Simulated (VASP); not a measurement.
## BaHg: 7 runs along one coordinate

System: BaHg (Pm-3m, 2 atoms in the cell).
Method: Kohn-Sham DFT of a periodic cell, PBE, VASP PAW PBE potentials, recommended, no spin polarisation (VASP 6.6.1).

The 7 runs differ only in the geometry, by an even scaling of the cell at fixed fractional positions. The structure derives from a Materials Project entry.

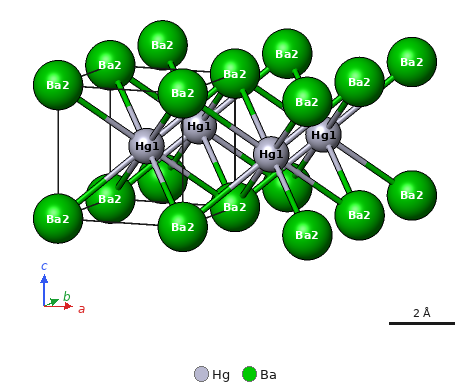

Figure 1. The structure of run 4 (ball-and-stick view of the cell of the calculation, repeated 2 × 2 × 1, seen slightly off an axis; atoms are numbered from 1 in the order of the input).

### INCAR of run 4
```
SYSTEM = BaHg
PREC     = Accurate       ! precision mode
ENCUT    = 520            ! plane-wave cutoff, eV
EDIFF    = 1E-7           ! SCF threshold, eV
ISMEAR   = -1             ! smearing method
SIGMA    = 0.05           ! smearing width, eV
LREAL    = .FALSE.        ! projectors in reciprocal space
LASPH    = .TRUE.         ! aspherical terms in the spheres
NELM     = 60             ! most SCF steps
ALGO     = Normal         ! electronic algorithm
ISIF     = 2              ! what is computed and relaxed
LWAVE    = .FALSE.        ! write WAVECAR
LCHARG   = .FALSE.        ! write CHGCAR
GGA      = PE             ! functional
NBANDS   = 18             ! bands
```

### KPOINTS of run 4
```
regular mesh
0
G
  7 7 7
  0 0 0
```

### POSCAR of run 4
```
BaHg
1.0
    4.1787600400      0.0000000000      0.0000000000
    0.0000000000      4.1787600400      0.0000000000
    0.0000000000      0.0000000000      4.1787600400
Hg Ba
1 1
Direct
    0.5000000000      0.5000000000      0.5000000000
    0.0000000000      0.0000000000      0.0000000000
```

Command:
```bash
cat potpaw_PBE.64/Hg/POTCAR potpaw_PBE.64/Ba_sv/POTCAR > POTCAR
mpirun -np 1 vasp_std > vasp.out
```

Lattice vectors (Å) and fractional positions of run 4:
```
   4.178760    0.000000    0.000000
   0.000000    4.178760    0.000000
   0.000000    0.000000    4.178760
Hg  0.500000  0.500000  0.500000
Ba  0.000000  0.000000  0.000000
```

Run 5 has the same physical settings and fractional positions; its lattice vectors (Å) are:
```
   4.206435    0.000000    0.000000
   0.000000    4.206435    0.000000
   0.000000    0.000000    4.206435
```

### Results, with one run withheld

```csv
run,volume per atom (Å³),"free energy per atom, from the lowest run given (meV)",pressure (GPa)
1,34.296,25.46,2.66
2,35.025,14.84,1.95
3,35.755,7.29,1.31
4,36.485,2.49,0.74
5,37.215,?,?
6,37.944,0.00,−0.22
7,38.674,1.80,−0.63
```

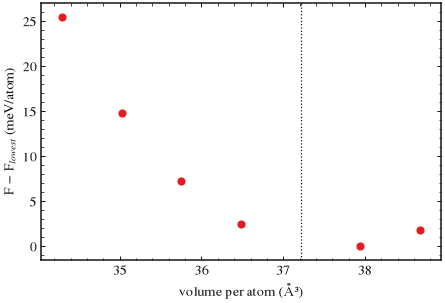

Figure 2. Free energy per atom of the runs given; the dotted line marks run 5.

Fit the runs given and predict run 5.

A cubic polynomial in V^(−2/3) (the Birch–Murnaghan form), fitted to the 6 runs given, misses them by under 0.01 meV per atom. With x = V^(−2/3) − 0.09120 Å⁻², it reads F = 3.4164 + 3373.9 x + 7.9742e+05 x² + 3.7325e+06 x³ (meV per atom). At run 5 it gives 0.15 meV per atom, and the run itself gives 0.14. The slope of the fit gives a pressure −dF/dV of 0.26 GPa there, and the run prints 0.23 GPa. The fit has its minimum at 37.630 Å³ per atom, where V d²F/dV² gives 23.2 GPa: the bulk modulus at this level, since symmetry fixes the shape and the positions.

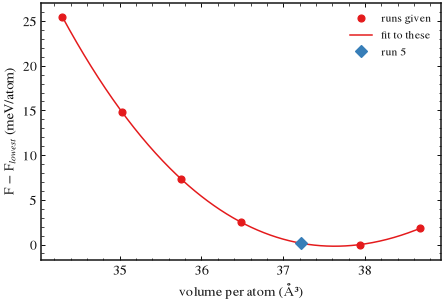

Figure 3. The fit and the withheld run.

### OSZICAR and lines of OUTCAR (run 5)
```
N       E                     dE             d eps       ncg     rms          rms(c)
DAV:   1     0.150209740767E+03    0.15021E+03   -0.10134E+04   720   0.109E+03
DAV:   2     0.434753993234E+01   -0.14586E+03   -0.13959E+03   770   0.253E+02
DAV:   3    -0.320659286514E+01   -0.75541E+01   -0.74838E+01   946   0.574E+01
DAV:   4    -0.336662788196E+01   -0.16004E+00   -0.15990E+00   932   0.667E+00
DAV:   5    -0.336933065338E+01   -0.27028E-02   -0.27021E-02   900   0.708E-01    0.350E+00
DAV:   6    -0.315887106388E+01    0.21046E+00   -0.70205E-01   790   0.584E+00    0.189E+00
DAV:   7    -0.315255824638E+01    0.63128E-02   -0.39467E-02   798   0.112E+00    0.114E+00
DAV:   8    -0.315158987043E+01    0.96838E-03   -0.74731E-03   800   0.831E-01    0.129E-01
DAV:   9    -0.315168410732E+01   -0.94237E-04   -0.38208E-04   926   0.151E-01    0.484E-02
DAV:  10    -0.315176034614E+01   -0.76239E-04   -0.14313E-04   854   0.859E-02    0.956E-03
DAV:  11    -0.315176425005E+01   -0.39039E-05   -0.88731E-06   874   0.176E-02    0.480E-03
DAV:  12    -0.315176450224E+01   -0.25219E-06   -0.11734E-06   938   0.653E-03    0.192E-03
DAV:  13    -0.315176432101E+01    0.18122E-06   -0.56127E-08   552   0.123E-03    0.450E-04
DAV:  14    -0.315176428993E+01    0.31087E-07   -0.10578E-08   422   0.719E-04
   1 F= -.31517643E+01 E0= -.31449134E+01  d E =-.137018E-01
[... from OUTCAR:]
  free energy    TOTEN  =        -3.15176429 eV
  energy without entropy =       -3.13806249  energy(sigma->0) =       -3.14491339
 E-fermi :   2.4999     XC(G=0):  -8.9824     alpha+bet : -7.8347
  free  energy   TOTEN  =        -3.1517642899 eV
  energy  without entropy=       -3.1380624905  energy(sigma->0) =       -3.14491339
```

Notes: Spin–orbit coupling is left out, which matters for Hg.

Wall times with 2 atoms in the input: PBE single point, 12 s; PBE equation of state (6 runs), 10 to 18 s each. They ran on one MPI rank of Intel Xeon 6975P-C (Granite Rapids). This isn't a like-for-like benchmark. The hosts were shared, so the times are rough.
